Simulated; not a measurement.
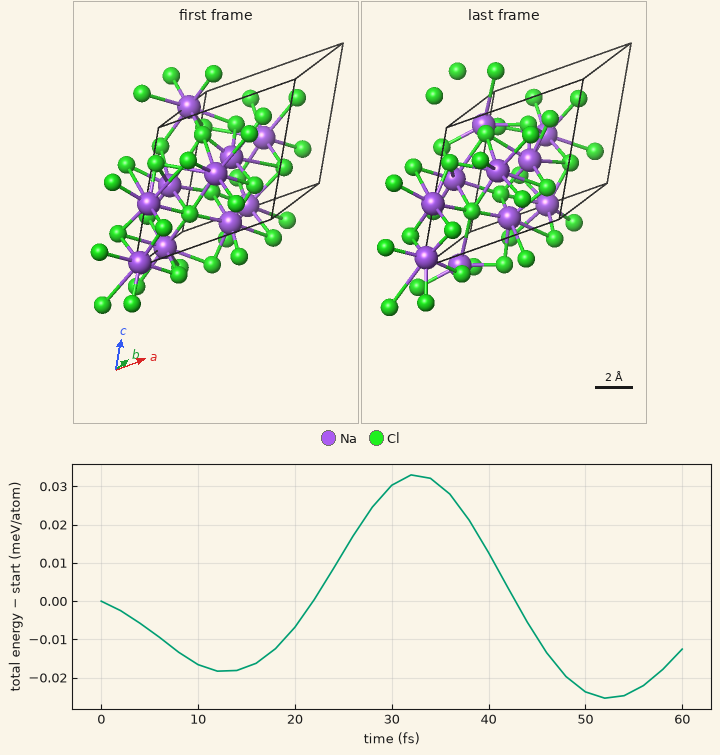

Molecular dynamics of NaCl with an interstitial Cl (17 atoms in the cell), 60 fs long. It starts from the last geometry of an earlier run, with fresh velocities. The picture is a ball-and-stick view of the reduced simulation cell, seen slightly off an axis. Bonds to atoms that aren't drawn are left out. Lengths and directions refer to the drawn axes.

All numbers below come from DFT PBE, scalar-relativistic, plane waves, PAW. Run with plane-wave cutoff 420 eV; k-point mesh 2 × 2 × 2; Fermi-Dirac smearing 0.02 eV; spin collinear; low-accuracy preset; constant energy (NVE); velocities drawn for 1260 K; time step 2 fs.

How well is the energy conserved, and can the run be trusted?

The total energy stays between −0.025 and 0.033 meV per atom of its start. A straight-line fit has a slope that amounts to −0.0064 meV per atom over 60 fs (under 0.1 % of the mean kinetic energy), and the ripple about it is 0.2 % of the kinetic energy's fluctuation. With a drift under 2 % and a ripple under 7 %, the integration is accurate. The mean temperature in the second half is 1038 K (standard deviation 21 K). The potential energy in the second half lies on average 27.0 meV per atom above the first frame.

Limits of the set-up: the k-point mesh may be coarse for a cell with partly filled bands; the program's low-accuracy preset was used; the periodic images lie only 8.0 Å apart, so the values are limited by the cell's size.

Timing: the PBE dynamics run behind this (17 atoms in its input) took 13 min of wall time on 2 threads of AMD EPYC 7571. Launch command: `dft run input.yaml --threads 2 --pin off --max-ram 5120MiB --backend cpu --events-out ev --progress --plain --runs-dir out`. The host was shared, and the program was a development build.
